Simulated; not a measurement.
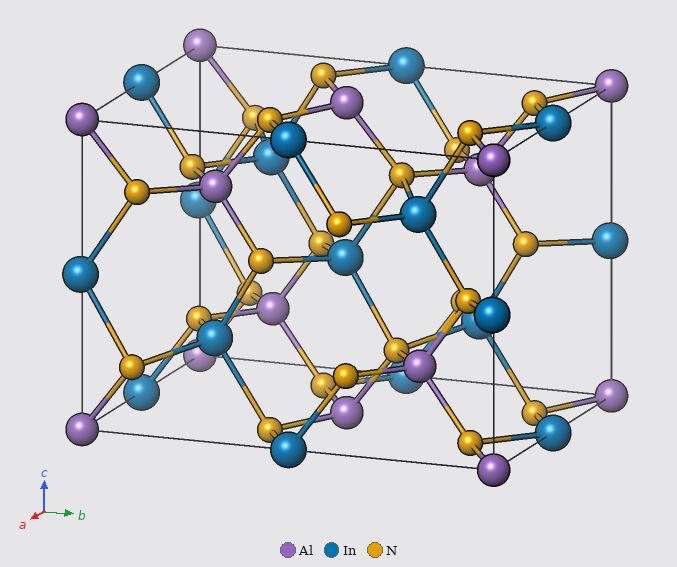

A ball-and-stick rendering, viewed slightly off an axis. Lines trace the edges of the conventional unit cell.

Cell constants: a = 6.709 Å, b = 9.278 Å, c = 6.709 Å, α = 90.00°, β = 90.00°, γ = 90.00°.

The composition is Al3In4N8.

### Which Bravais lattice does it have?

Base-centred monoclinic.

### To which atoms is each In bonded?

Four N in a distorted tetrahedral arrangement at about 2.1 to 2.3 Å.

### What is the coordination of Al?

Four N in a distorted tetrahedral arrangement at about 1.8 to 2.0 Å.

### How do the bonded atoms link up through the crystal?

The bonds build a three-dimensional framework.

Origin of the cell: a structure listed in the Materials Project. Later steps of the study changed the cell or its atoms. It was run through an electronic-structure code as a DFT input.

Time and hardware: the PBE path search behind this (15 atoms in its input) took 19 min on 4 threads of Arm Neoverse V2, with a peak memory of 2.6 GiB. The host was shared, so the time is rough. The program was a development build.
